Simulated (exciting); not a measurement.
## TaN: 7 runs along one coordinate

System: TaN (Fm-3m, 2 atoms in the cell).
Method: Kohn-Sham DFT of a periodic cell, PBEsol, all-electron LAPW+lo, shipped species files, no spin polarisation (exciting sodium).

The 7 runs differ only in the geometry, by an even scaling of the cell at fixed fractional positions. The structure derives from a Materials Project entry.

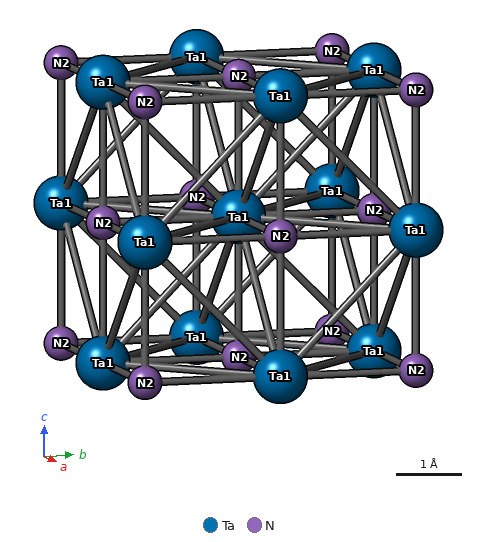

Figure 1. The structure of run 4 (ball-and-stick view of the cell 4 times as large as that of the calculation, set on its symmetry axes, seen slightly off an axis; atoms are numbered from 1 in the order of the input).

## Input of run 4
```
<input>
  <title>TaN</title>
  <structure speciespath="./" tshift="false">
    <crystal scale="1">
      <basevect>0.000000000000 4.178794843086 4.178794843086</basevect>
      <basevect>4.178794843086 0.000000000000 4.178794843086</basevect>
      <basevect>4.178794843086 4.178794843086 0.000000000000</basevect>
    </crystal>
    <species speciesfile="Ta.xml" rmt="2.3">
      <atom coord="0.500000000000 0.500000000000 0.500000000000"/>
    </species>
    <species speciesfile="N.xml" rmt="1.45">
      <atom coord="0.000000000000 0.000000000000 0.000000000000"/>
    </species>
  </structure>
  <groundstate do="fromscratch" ngridk="10 10 10" rgkmax="7.5" gmaxvr="14" lmaxapw="10" lmaxmat="10" lmaxvr="8" xctype="GGA_PBE_SOL" stype="Fermi Dirac" swidth="0.00183747" nempty="14" ValenceRelativity="iora*" epsengy="1e-05" epspot="1e-05" maxscl="60" tforce="true" outputlevel="normal"/>
  <properties>
    <chargedensityplot>
      <plot3d>
        <box grid="16 16 16">
          <origin coord="0 0 0"/>
          <point coord="1 0 0"/>
          <point coord="0 1 0"/>
          <point coord="0 0 1"/>
        </box>
      </plot3d>
    </chargedensityplot>
    <elfplot>
      <plot3d>
        <box grid="16 16 16">
          <origin coord="0 0 0"/>
          <point coord="1 0 0"/>
          <point coord="0 1 0"/>
          <point coord="0 0 1"/>
        </box>
      </plot3d>
    </elfplot>
    <exccplot>
      <plot3d>
        <box grid="16 16 16">
          <origin coord="0 0 0"/>
          <point coord="1 0 0"/>
          <point coord="0 1 0"/>
          <point coord="0 0 1"/>
        </box>
      </plot3d>
    </exccplot>
  </properties>
</input>
```

Command:
```bash
OMP_NUM_THREADS=1 exciting_smp
```

Lattice vectors (Å) and fractional positions of run 4:
```
   0.000000    2.211323    2.211323
   2.211323    0.000000    2.211323
   2.211323    2.211323    0.000000
Ta  0.500000  0.500000  0.500000
N   0.000000  0.000000  0.000000
```

Run 6 has the same physical settings and fractional positions; its lattice vectors (Å) are:
```
   0.000000    2.240423    2.240423
   2.240423    0.000000    2.240423
   2.240423    2.240423    0.000000
```

## Results, with one run withheld

```tsv
run	volume per atom (Å³)	free energy per atom, from the lowest run given (meV)
1	10.164	9.67
2	10.381	0.00
3	10.597	0.50
4	10.813	10.39
5	11.030	28.54
6	11.246	?
7	11.462	86.28
```

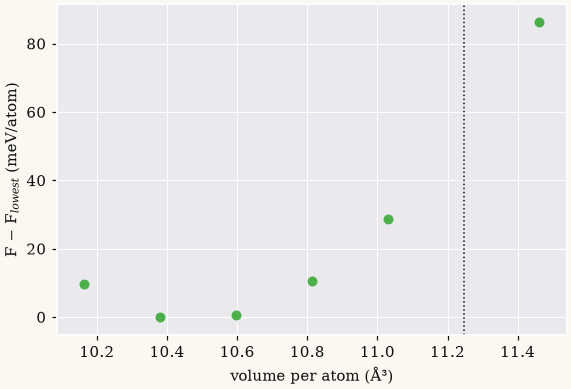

Figure 2. Free energy per atom of the runs given; the dotted line marks run 6.

Fit the runs given and predict run 6.

A cubic polynomial in V^(−2/3) (the Birch–Murnaghan form), fitted to the 6 runs given, misses them by at most 0.06 meV per atom. With x = V^(−2/3) − 0.20559 Å⁻², it reads F = 5.4412 − 3894.2 x + 5.8952e+05 x² + 3.236e+05 x³ (meV per atom). At run 6 it gives 54.08 meV per atom, and the run itself gives 54.09. The fit has its minimum at 10.475 Å³ per atom, where V d²F/dV² gives 352 GPa: the bulk modulus at this level, since symmetry fixes the shape and the positions.

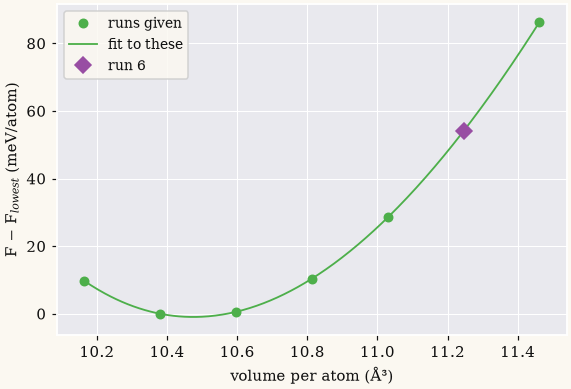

Figure 3. The fit and the withheld run.

## Some lines of the output (run 6)
```
[...]
 Absolute change in total energy   (target) :  0.474767E-03  ( 0.100000E-04)
 Total energy                               :    -15676.10903328
 Fermi energy                               :         0.58300744
 DOS at Fermi energy (states/Ha/cell)       :        21.11460991
 Absolute change in total energy   (target) :  0.849804E-04  ( 0.100000E-04)
 Total energy                               :    -15676.10904216
 Fermi energy                               :         0.58300745
 DOS at Fermi energy (states/Ha/cell)       :        21.11457342
 Absolute change in total energy   (target) :  0.887552E-05  ( 0.100000E-04)
 Total energy                               :    -15676.10904145
 DOS at Fermi energy (states/Ha/cell)       :        21.11457138
 Absolute change in total energy   (target) :  0.709628E-06  ( 0.100000E-04)
 Total energy                               :    -15676.10904104
 DOS at Fermi energy (states/Ha/cell)       :        21.11457332
```

Notes: Spin–orbit coupling is left out, which matters for Ta.

Wall times with 2 atoms in the input: PBEsol equation of state (6 runs), 2.1 to 2.7 min each; PBEsol single point, 2.8 min. They ran on one thread of Intel Xeon Platinum 8488C (Sapphire Rapids). This isn't a like-for-like benchmark. The hosts were shared with other jobs.
